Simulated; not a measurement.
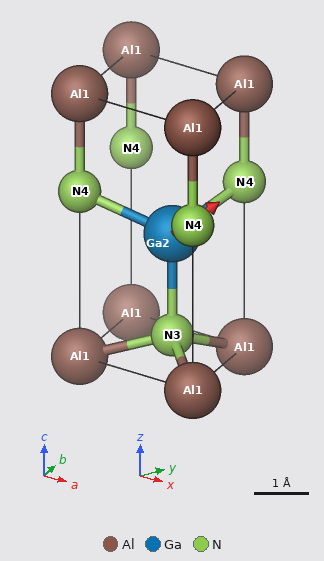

Energy scan for solid AlGaN2 (P3m1), in which the whole Ga sublattice is shifted rigidly, along Cartesian [1 1 1], all else fixed. The picture shows the reference cell. The red arrows give the direction of positive displacement. The picture is a ball-and-stick view of the cell of the calculation, seen slightly off an axis.

All numbers below come from DFT r2SCAN, scalar-relativistic, plane waves, PAW. Set-up: plane-wave cutoff 500 eV; k-point mesh 12 × 12 × 6; occupations gaussian; smearing width 0.05 eV; no spin polarisation. Energies (free energies at the smearing named) are counted from the relaxed crystal.

Input file:
```yaml
crystal:
  lattice:
    - [3.14336409, 0.0, 0.0]
    - [-1.571682045, 2.7222331553, 0.0]
    - [0.0, 0.0, 5.0930501115]
  atoms:
    - { symbol: Al, position: [0.0, 0.0, 0.9993125558] }
    - { symbol: Ga, position: [0.6666666667, 0.3333333333, 0.4973012055] }
    - { symbol: "N", position: [0.6666666667, 0.3333333333, 0.1122040998] }
    - { symbol: "N", position: [0.0, 0.0, 0.6275821489] }
basis:
  ecutwfc: 500
kpoints:
  mp_grid: { grid: [12, 12, 6] }
hamiltonian:
  xc: r2scan
scf:
  occupations: { method: gaussian, width: 0.05 }
output:
  forces: true
  stress: true
  eigenvalues: true
  write_density: true
  write_potential: true
  elf: true
  volumetric_format: npy
```

Command:
```bash
dft run input.yaml --threads 1 --pin off --max-ram 2560MiB --backend cpu --events-out ev --progress --plain --runs-dir out
```

**What energies does the calculation give (the displacement: −0.300, −0.150, 0.000, 0.075, 0.225, 0.300 Å)?**

| displacement (Å) | ΔE (meV/cell) |
| --- | --- |
| −0.300 | 701 |
| −0.150 | 181 |
| 0.000 | 0 |
| 0.075 | 46 |
| 0.225 | 421 |
| 0.300 | 748 |

The lowest computed point lies at the displacement 0.00 Å (0 meV/cell). The curvature at zero is about 16 eV/Å² per cell. The well is nearly symmetric. At the highest point the shortest interatomic distance is 1.72 Å, against 1.89 Å in the reference. The distortion takes the space group from P3m1 to P1.

Time and hardware: 5 of the runs behind this (r2SCAN single point; inputs of 4 atoms) took 1.8 to 2.7 min of wall time each (median 2 min), on one thread of Intel Xeon at 2.5 GHz (Skylake/Cascade Lake). The hosts were shared, so the times are rough. The program was a development build.
